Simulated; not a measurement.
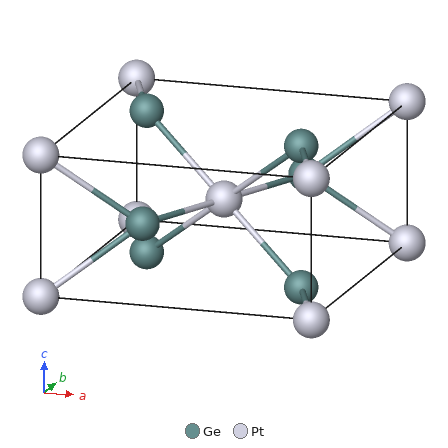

System: a slab cut from Ge₂Pt (slab content Ge₈Pt₄), space group Pnnm (No. 58). The picture shows the bulk cell.

Structure:
```xyz
6
Lattice="5.8248 0.0000 0.0000 0.0000 6.2730 0.0000 0.0000 0.0000 2.9981" Properties=species:S:1:pos:R:3 pbc="T T T"
Ge    0.9861    3.9373    0.0000
Ge    4.8387    2.3357    0.0000
Ge    1.9263    0.8008    1.4990
Ge    3.8985    5.4722    1.4990
Pt    0.0000    0.0000    0.0000
Pt    2.9124    3.1365    1.4990
```

Input of one of the runs behind the figure:
```
crystal:
  lattice:
    - [2.9980981587, 0.0, 0.0]
    - [0.0, 5.8248247689, 0.0]
    - [0.0, 0.0, 26.0111070318]
  atoms:
    - { symbol: Ge, position: [0.0, 0.1692850774, 0.2883383622] }
    - { symbol: Pt, position: [0.5, 0.5, 0.319126076] }
    - { symbol: Ge, position: [0.0, 0.8307149226, 0.3499137899] }
    - { symbol: Ge, position: [0.5, 0.3307149226, 0.4089209782] }
    - { symbol: Pt, position: [0.0, 0.0, 0.439708692] }
    - { symbol: Ge, position: [0.5, 0.6692850774, 0.4704964059] }
    - { symbol: Ge, position: [0.0, 0.1692850774, 0.5295035941] }
    - { symbol: Pt, position: [0.5, 0.5, 0.560291308] }
    - { symbol: Ge, position: [0.0, 0.8307149226, 0.5910790218] }
    - { symbol: Ge, position: [0.5, 0.3307149226, 0.6500862101] }
    - { symbol: Pt, position: [0.0, 0.0, 0.680873924] }
    - { symbol: Ge, position: [0.5, 0.6692850774, 0.7116616378] }
basis:
  ecutwfc: 420
kpoints:
  mp_grid: { grid: [12, 6, 1] }
hamiltonian:
  xc: pbe
scf:
  occupations: { method: gaussian, width: 0.1 }
output:
  forces: true
  eigenvalues: true
  write_density: true
  write_potential: true
  elf: true
  volumetric_format: npy
relax:
  adjacent_minimum: "off"
  f_tol: 0.02
  max_steps: 60
efield:
  axis: 3
  dipole_correction: true
  ramp_width: 0.04
```

Launched with:
```bash
dft run input.yaml --threads 4 --pin off --max-ram 9216MiB --backend cpu --events-out ev --progress --plain --runs-dir out
```

Computed with an electronic-structure code: spacing and rumpling of the atomic planes of a slab cut from the relaxed bulk cell along the Miller plane (conventional indices), bottom to top, after all atoms relax, plane waves with PAW datasets, Γ-centred k mesh. Level: PBE, no spin polarisation.

| setting | value |
| --- | --- |
| space group in which the indices count | 58 |
| Miller index h | 0 |
| Miller index k | 1 |
| Miller index l | 0 |
| top plane | Ge |
| bottom plane | Ge |
| planes | 12 |
| surface cell | (1, 1) |
| slab thickness as cut | 11.01 Å |
| vacuum | 15 Å |
| surface area | 17.46 Å² |
| surface a | 2.998 Å |
| surface b | 5.825 Å |
| surface angle | 90 ° |
| slab atoms | 12 |
| wave cutoff | 420 eV |
| k mesh | 12×6×1 |
| occupations | Gaussian |
| smearing width | 0.1 eV |
| boundary | dipole corrected |

What does the calculation give for the spacing change of each pair of planes? The cases: 1–2; 2–3; 3–4; 4–5; 5–6; 6–7; 7–8; 8–9; 9–10; 10–11; 11–12.

The least value, −0.126 Å, is that of 2–3 and 10–11, and the largest, 0.051 Å, that of 3–4 and 9–10.

```csv
pair of planes,spacing change (Å),spacing to next (Å),content of the two planes
1–2,0.008,0.808,Ge and Pt
2–3,-0.126,0.674,Pt and Ge
3–4,0.051,1.586,Ge and Ge
4–5,-0.031,0.770,Ge and Pt
5–6,-0.012,0.789,Pt and Ge
6–7,0.015,1.550,Ge and Ge
7–8,-0.012,0.789,Ge and Pt
8–9,-0.031,0.770,Pt and Ge
9–10,0.051,1.586,Ge and Ge
10–11,-0.126,0.674,Ge and Pt
11–12,0.008,0.808,Pt and Ge
```

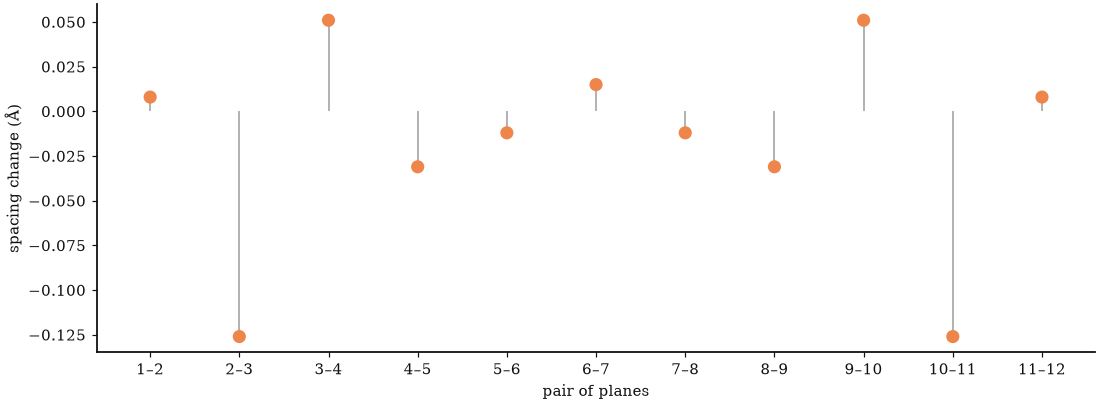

Caveats: no spin-orbit coupling, which matters for these elements; xc potential rough in thin density.

Wall time of the runs: PBE single point (2 runs, 6 to 12 atoms), 5.9 to 45 s each; PBE cell relaxation (6 atoms), 58 s; PBE relaxation (12 atoms), 3.1 min. They ran on 4 threads of Arm Neoverse V2. This isn't a like-for-like benchmark. The hosts were shared, and the program was a development build.
